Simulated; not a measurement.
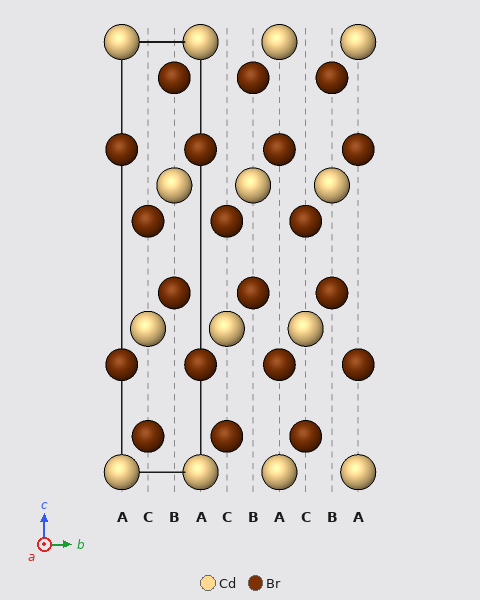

The picture looks along a close-packed row of the hexagonal mesh; c points upwards. The dashed lines mark the three columns A (0, 0), B (1/3, 2/3) and C (2/3, 1/3). The sequence starts with the first layer at or above the cell's origin.

System CdBr₂; source of the atomic positions: a calculation's input that goes back to an entry of the Crystallography Open Database (an earlier step may have relaxed or displaced it).

List the layers of one repeat.

Cd(A) – Br(C) – Br(A) – Cd(C) – Br(B) – Br(C) – Cd(B) – Br(A) – Br(B) (nine layers in 18.67 Å).

How are the Br layers alone stacked?

Br layers alone: CABCAB, the cubic close-packed type.

Which positions between or in the Br layers do the other atoms fill?

Cd: three octahedral sites, counted in one hexagonal cell. Three of the six gaps between Br layers are empty, 3.11 Å wide.

What short polytype symbol fits?

Polytype symbol 3R, the symbol of a layered MX2 polytype (number of slabs in the repeat and lattice).

Heights of the layers:

```csv
layer,atoms (column),height (Å),to next (Å)
1,Cd(A),0.00,1.56
2,Br(C),1.56,3.11
3,Br(A),4.67,1.56
4,Cd(C),6.22,1.56
5,Br(B),7.78,3.11
6,Br(C),10.89,1.56
7,Cd(B),12.45,1.56
8,Br(A),14.00,3.11
9,Br(B),17.11,1.56
```

The LDA single point behind this (3 atoms in its input) took 6.3 s of wall time on one thread (processor not recorded). The program was a development build.
